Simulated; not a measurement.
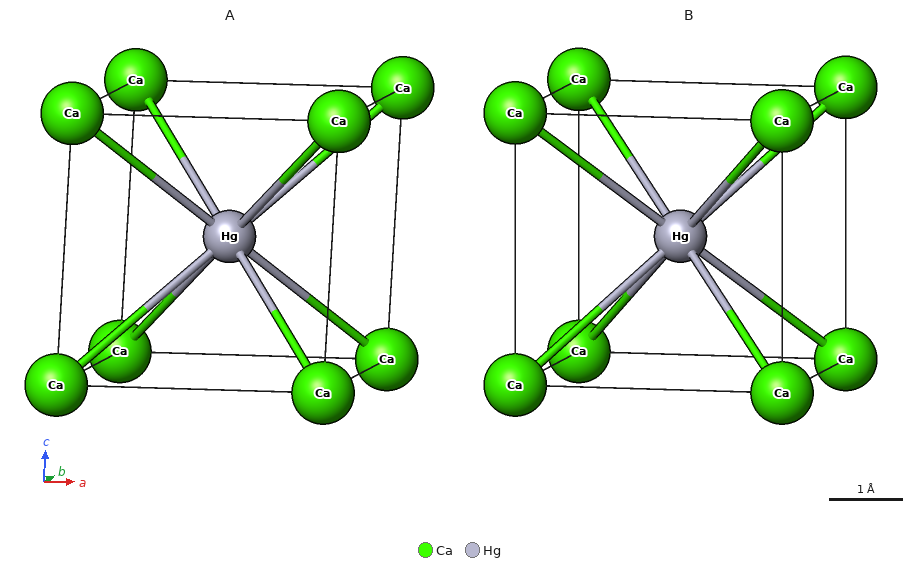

Two geometries of a crystal of CaHg (set up in Pm-3m): one is the relaxed structure, the other was perturbed away from it. A ball-and-stick model of the cell of the calculation, seen slightly off an axis.

Level of theory: DFT PBE, scalar-relativistic, plane waves, PAW. (plane-wave cutoff 420 eV; k-point mesh 12 × 12 × 12; occupations gaussian; smearing width 0.1 eV; no spin polarisation)

Question: Which is the distorted one, and what does the distortion cost?

Answer: Structure A is the perturbed one. Shear of c along a, +6.0 %, is applied. Symmetry leaves the atoms no freedom, so this is a single point. It costs 7.9 meV per atom. Pressure: 0.0 GPa before, 0.1 GPa after. The principal stresses (compression positive) are 1.8 GPa along [1 0 −1], 0.1 GPa along b, −1.4 GPa along [1 0 1]. All forces vanish by symmetry. Both are metals. Some distances before and after: Ca–Hg 3.290 → 3.226 to 3.358 Å. The space group (tolerance 0.01 Å) goes from Pm-3m (No. 221) to Cmmm (No. 65).

Timing: of two of the runs behind this (PBE single point; inputs of 2 atoms), the shorter took 4.4 s of wall time and the longer 31 s, on one thread (processor not recorded). The program was a development build.
